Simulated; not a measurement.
Take the following structure.

```
CELL_PARAMETERS angstrom
5.13401 0.00000 0.00000
0.00000 3.59888 0.00000
-1.20588 0.00000 9.08945
ATOMIC_POSITIONS crystal
Hf 0.28558 0.75000 0.65136
Hf 0.71442 0.25000 0.34864
S 0.87573 0.75000 0.17818
S 0.12427 0.25000 0.82182
S 0.23770 0.25000 0.44810
S 0.76230 0.75000 0.55190
S 0.52716 0.25000 0.82195
S 0.47284 0.75000 0.17805
```

What would you see if this were drawn?

The structure is one of HfS3. The atoms follow space group P2_1/m (No. 11); the Bravais lattice is primitive monoclinic. Counting shared atoms by their share gives 2 Hf, 6 S, or 8 atoms. Hf is linked to eight S at 2.58 to 2.72 Å. S takes three kinds of site: 2e with two Hf and one S in a trigonal pyramidal arrangement (2.59 Å to Hf, 2.07 Å to S); 2e with four Hf at 2.58 to 2.72 Å; 2e with two Hf and one S in a trigonal pyramidal arrangement (2.59 Å to Hf, 2.07 Å to S). Not all metal-metal contacts are counted. The bonds build HfS3 layers parallel to (001).

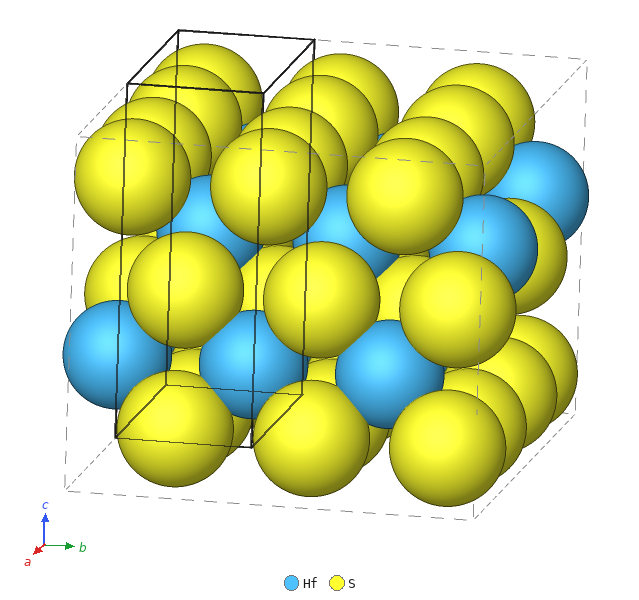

Space-filling drawing of the structure, looking slightly off an axis. The conventional unit cell (solid box) is repeated to 2×3×1 cells. Colours: hafnium blue, sulfur yellow.

The structure was taken from a structure listed in the Materials Project. Earlier steps of the study may have refined or changed the cell and positions. It was run through an electronic-structure code as a DFT input.

Time and hardware: the LDA single point behind this (8 atoms in its input) took 23 s of wall time on 2 threads of Intel Xeon at 2.7 GHz, with a peak memory of 0.71 GiB. Command: `dft run input.yaml --threads 2 --pin off --max-ram 5120MiB --backend cpu --events-out ev --progress --plain --runs-dir out`. The host was shared with other jobs. The program was a development build.
